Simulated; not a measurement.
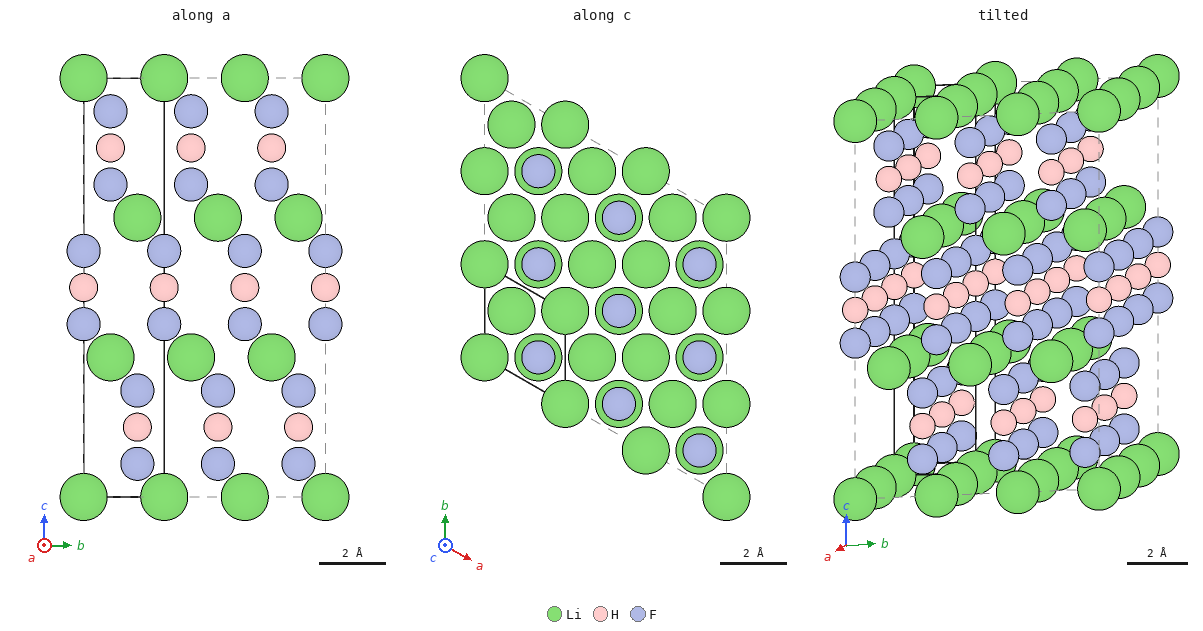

Structure drawing (spheres-only), viewed along the a axis, along the c axis and slightly off an axis. The drawing covers 3×3×1 cells, and the solid lines enclose one conventional unit cell. Cell: a = 2.842 Å, b = 2.842 Å, c = 12.794 Å, α = 90.00°, β = 90.00°, γ = 120.00°.

Describe the crystal.

Its composition is LiHF2. The atoms follow space group R-3m (No. 166); the Bravais lattice is rhombohedral (trigonal R). Prototype: delafossite (3R) type. Counting shared atoms by their share gives 3 Li, 3 H, 6 F, or 12 atoms. Li is linked to six F in a distorted octahedral arrangement at about 1.9 Å. The neighbours of H are two F in a linear arrangement at about 1.1 Å. Each F has three Li and one H (about 1.9 Å to Li, 1.1 Å to H).

The cell started as a structure listed in the Materials Project. The cell was then strained or its atoms displaced on purpose. An electronic-structure calculation with the program was run on it.

At this level of theory the cell isn't at rest (compressed, at 4 GPa), so its distances can differ from those at equilibrium, the more so the softer the solid.

The LDA single point behind this (4 atoms in its input) took 2 s of wall time on one thread (processor not recorded). The program was a development build.
